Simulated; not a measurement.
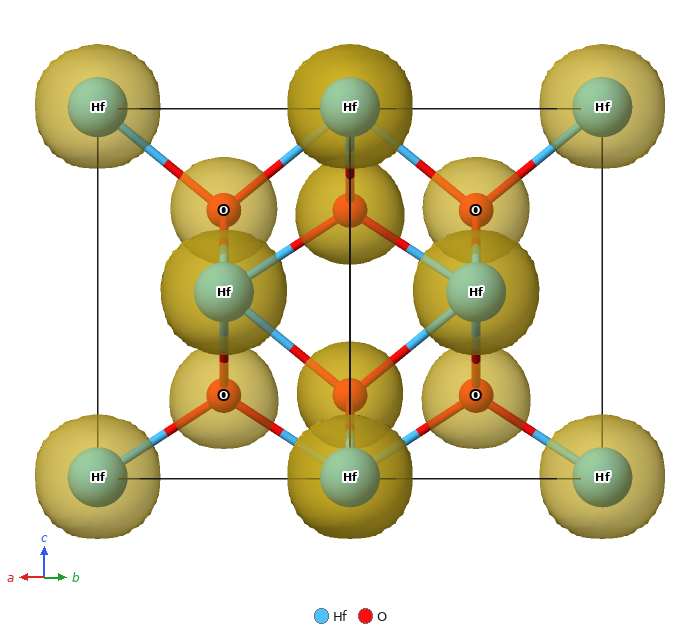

Figure 1: HfO2. Isosurface of the valence pseudo-density at 1 e/Å³ (yellow), seen along [110]. Sticks mark near contacts.

Space group Fmm2; changed on purpose from its base cell (mode 4 frozen in at -0.124 Å, strain +e along z and -e/2 along x and y -0.0467); not relaxed (largest force 0.9 eV/Å); computed pressure about 3 GPa in this cell; PAW files of the earlier set (soft_1).

Level of theory: DFT PBEsol, scalar-relativistic, plane waves, PAW.

Core electrons are frozen (PAW), and the valence fields are smoothed inside the atomic spheres.

What does this surface tell about the bonding?

Answer. At this value the density breaks into separate islands; it holds about 80 % of the electrons treated as valence (semicore included). It bridges none of the near contacts. It is pinched off along the shortest Hf–O (2.10 Å) and Hf–O (2.28 Å) contacts. On the grid the lowest density along these lines, outside the cores, is 0.67 e/Å³ (Hf–O, 2.10 Å) and 0.44 e/Å³ (Hf–O, 2.28 Å).

The PBEsol single point behind this (3 atoms in its input) took 26 s (wall time) on one thread of Arm Neoverse N1, with a peak memory of 0.38 GiB. Command: `dft run input.yaml --threads 1 --pin off --max-ram 2048MiB --backend cpu --events-out ev --progress --plain --runs-dir out`. The host was shared, and the program was a development build.
